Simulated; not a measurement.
The calculation's input:

```
crystal:
  lattice:
    - [2.5269716441, 1.458947759, 4.4684474776]
    - [-2.5269716441, 1.458947759, 4.4684474776]
    - [0.0, -2.9178955179, 4.4684474776]
  atoms:
    - { symbol: Al, position: [0.0, 0.0, 0.0] }
    - { symbol: Al, position: [0.5, 0.5, 0.5] }
    - { symbol: Al, position: [0.6932529985, 0.6932529985, 0.6932529985] }
    - { symbol: Al, position: [0.3067470015, 0.3067470015, 0.3067470015] }
    - { symbol: O, position: [0.3962785789, 0.1076569691, 0.7205899655] }
    - { symbol: O, position: [0.8923430309, 0.2794100345, 0.6037214211] }
    - { symbol: O, position: [0.2794100345, 0.6037214211, 0.8923430309] }
    - { symbol: O, position: [0.7205899655, 0.3962785789, 0.1076569691] }
    - { symbol: O, position: [0.1076569691, 0.7205899655, 0.3962785789] }
    - { symbol: O, position: [0.6037214211, 0.8923430309, 0.2794100345] }
basis:
  ecutwfc: 500
kpoints:
  mp_grid: { grid: [6, 6, 6] }
hamiltonian:
  xc: r2scan
scf:
  occupations: { method: gaussian, width: 0.05 }
output:
  forces: true
  stress: true
  eigenvalues: true
  write_density: true
  write_potential: true
  elf: true
  volumetric_format: npy
```

Run with:

```sh
dft run input.yaml --threads 2 --pin off --max-ram 5120MiB --backend cpu --events-out ev --progress --plain --runs-dir out
```

Below, planes, directions and counts refer to the conventional cell (a = 5.05 Å, b = 5.05 Å, c = 13.41 Å, α = 90.00°, β = 90.00°, γ = 120.00°).

Space group R-3; a structure from a database of computed crystals, not necessarily the ambient phase; changed on purpose from its base cell (strain +0.0525 x Voigt [1, 1, 0, 0, 0, 0], atoms carried along); not relaxed (largest force 0.5 eV/Å); computed pressure about −21 GPa in this cell.

Computed with DFT r2SCAN, scalar-relativistic, plane waves, PAW.

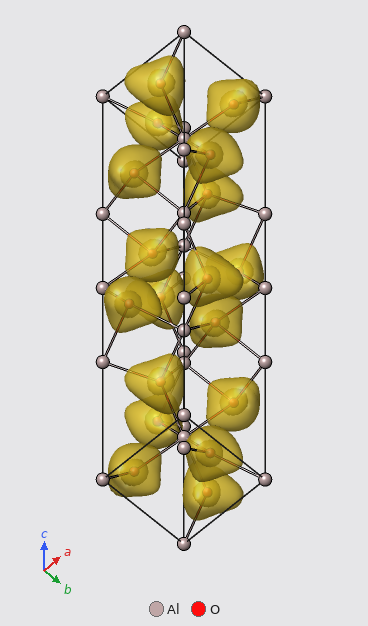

Al$_{2}$O$_{3}$. Isosurface of the ELF at 0.75 (yellow), seen at an oblique angle. Only the valence region is drawn (cores and ρ < 0.01 e/Å³ removed). Sticks mark near contacts.

In a PAW calculation such maps are meaningful between the atoms, not at the nuclei.

> Identify the bonds, lone pairs and shells in this picture.

The ELF exceeds this value in 18 regions on O in which the atom's valence shell and bonds are merged, counted in one cell of 30 atoms. Regions shared between cells count once.

Values along some short contacts:
Al–O (1.91 Å): the ELF peaks at about 0.85 in the valence shell of O, 0.7 Å from its nucleus, and is about 0.80 at the midpoint. Al–O (1.98 Å): the ELF peaks at about 0.85 in the valence shell of O, 0.7 Å from its nucleus, and is about 0.80 at the midpoint.

> Does the calculation make it a metal, or give it a gap?

It is gapped, with a Kohn–Sham gap of 5.3 eV at the computed k-points, an upper bound to the gap of this method.

Time and hardware: the r2SCAN single point behind this (10 atoms in its input) took 14 s of wall time on 2 threads of Arm Neoverse V1, with a peak memory of 0.68 GiB. The host was shared, so the time is rough. The program was a development build.
